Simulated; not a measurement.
Ba₈Ti₇FeO₂₃ (cell with a defect)

```
CELL_PARAMETERS angstrom
0.00000 0.00000 8.40444
0.00000 7.97051 4.20222
-7.97051 0.00000 4.20222
ATOMIC_POSITIONS crystal
Ba 0.74280 0.50125 0.99874
Ba 0.24462 0.50367 0.99642
Ba 0.49769 0.99916 0.99604
Ba 0.99177 0.00197 0.99843
Ba 0.49201 0.50166 0.49813
Ba 0.99288 0.50407 0.50093
Ba 0.74130 0.00192 0.49807
Ba 0.24560 0.99928 0.50080
Fe 0.49601 0.25407 0.24563
Ti 0.98240 0.25128 0.24880
Ti 0.23794 0.74977 0.24370
Ti 0.73551 0.75531 0.24395
Ti 0.23483 0.25607 0.74460
Ti 0.73140 0.25633 0.75006
Ti 0.48543 0.75578 0.74428
Ti 0.98537 0.75602 0.74402
O 0.77186 0.24935 0.25104
O 0.01313 0.76036 0.25029
O 0.52373 0.74012 0.25033
O 0.01403 0.24975 0.76014
O 0.52364 0.24976 0.73970
O 0.26813 0.74981 0.75037
O 0.76806 0.74937 0.75069
O 0.36772 0.50393 0.25176
O 0.90025 0.49305 0.25234
O 0.14522 0.00230 0.25224
O 0.62340 0.99463 0.25167
O 0.13401 0.49716 0.75292
O 0.63472 0.49738 0.75045
O 0.38482 0.99616 0.75235
O 0.88538 0.99581 0.75092
O 0.36944 0.24852 0.50566
O 0.89949 0.24805 0.49808
O 0.13204 0.74920 0.50430
O 0.63308 0.74790 0.50405
O 0.14529 0.24798 0.00738
O 0.62305 0.24831 0.99626
O 0.38245 0.74975 0.00277
O 0.88390 0.74726 0.00300
```

Spin-polarised.

Computed with DFT PBE, scalar-relativistic, plane waves, PAW.

Core electrons are frozen (PAW), and the valence fields are smoothed inside the atomic spheres.

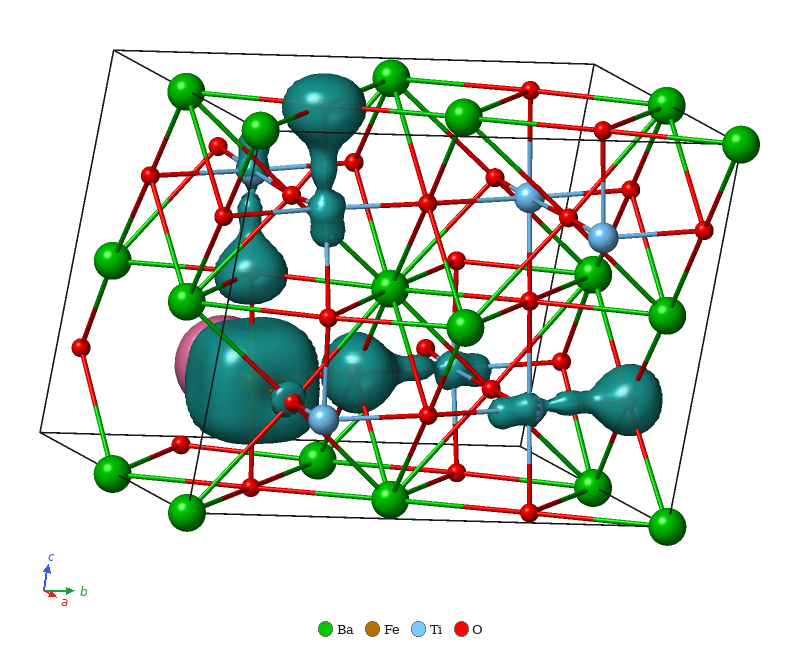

Figure 1. Isosurfaces of the spin density (up minus down) at +0.015 (teal) and −0.015 e/Å³ (pink), seen slightly off an axis. Sticks mark near contacts.

Question: Which atoms carry the moments, and with what signs?

Answer: The spin density sits on Fe: +3.3 μB in one cell of 39 atoms, with smaller moments on O (up to +0.10 μB): a single local moment. The cell of the calculation (39 atoms) carries 4.0 μB of net spin moment.

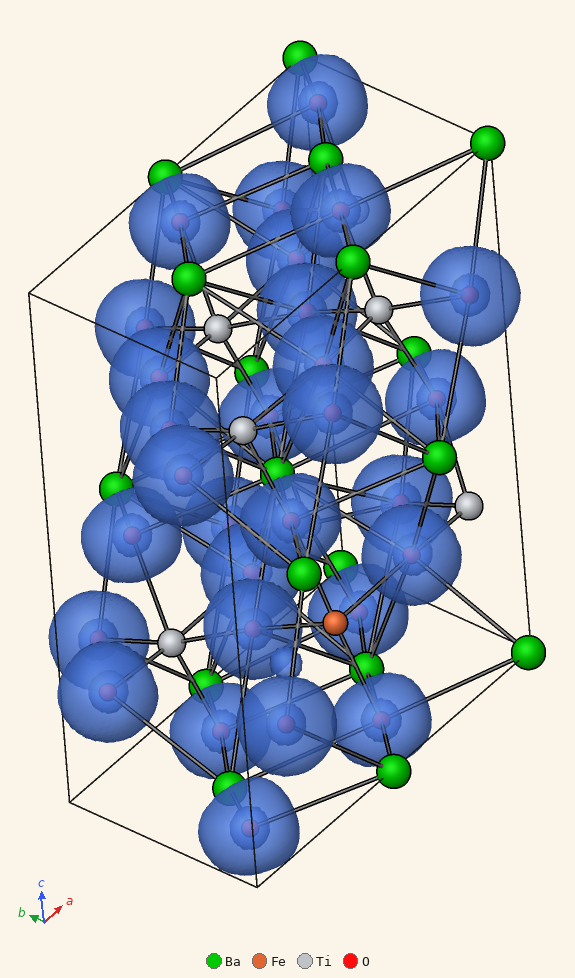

Figure 2. Isosurface of the electron localisation function at 0.7 (blue), seen slightly off an axis. Only the valence region is drawn (cores and ρ < 0.01 e/Å³ removed). Sticks mark near contacts.

Question: What do the ELF domains correspond to?

Answer: The ELF exceeds this value in 23 regions wrapped around O (the valence shell of each) and one pocket between the atoms, centred on no nucleus (multi-centre or interstitial), counted in one cell of 39 atoms. Regions shared between cells count once. Along the contacts the grid gives the following. Ti–O (1.77 Å): the ELF peaks at about 0.80 in the valence shell of O, 0.5 Å from its nucleus, and is about 0.30 at the midpoint. Fe–O (1.99 Å): the ELF peaks at about 0.80 in the valence shell of O, 0.6 Å from its nucleus, and is about 0.20 at the midpoint (no localised pair shows between them).

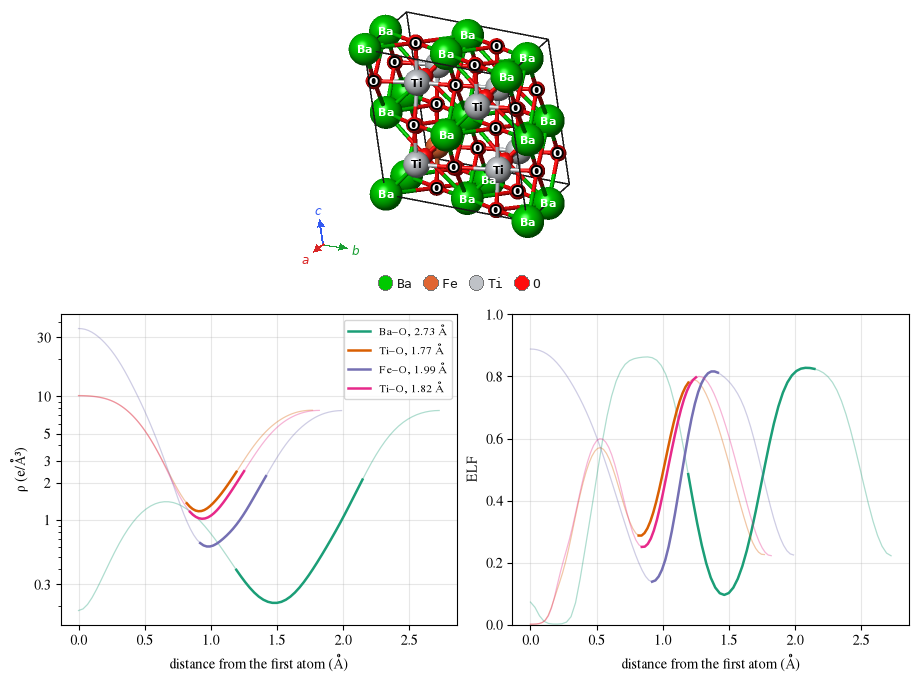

Figure 3. Valence charge density (pseudo) and electron localisation function along straight lines between neighbouring atoms. Thin, pale parts lie inside the atomic spheres. The structure is drawn too.

Question: Compare the contacts.

Answer: Ba–O (2.73 Å): ρ is about 0.24 e/Å³ halfway, with its minimum of 0.21 e/Å³ about 1.5 Å from Ba; the ELF is about 0.15 at the midpoint: a largely ionic contact.
Ti–O (1.77 Å): ρ is about 1.2 e/Å³ halfway; the ELF peaks at about 0.80 in the valence shell of O, 0.5 Å from its nucleus, and is about 0.30 at the midpoint.
Fe–O (1.99 Å): ρ at the midpoint is about 0.61 e/Å³; the ELF peaks at about 0.80 in the valence shell of O, 0.6 Å from its nucleus, and is about 0.20 at the midpoint (no shared electron pair shows on this line).
Ti–O (1.82 Å): ρ is about 1 e/Å³ halfway; the ELF peaks at about 0.80 in the valence shell of O, 0.5 Å from its nucleus, and is about 0.30 at the midpoint; no localised pair shows between them.

Question: Metal or insulator at this level of theory?

Answer: It is gapped, with a Kohn–Sham gap of 0.46 eV on the k-point mesh (the band edges may lie off the mesh, which would make the gap smaller).

Timing: a run of the PBE relaxation behind this (39 atoms in its input) took 4.5 min of wall time on 8 threads of Arm Neoverse V1, with a peak memory of 4.3 GiB. The command was `dft run input.yaml --threads 8 --pin off --max-ram 22528MiB --backend cpu --events-out ev --progress --plain --runs-dir out`. The host was shared with other jobs. The program was a development build.
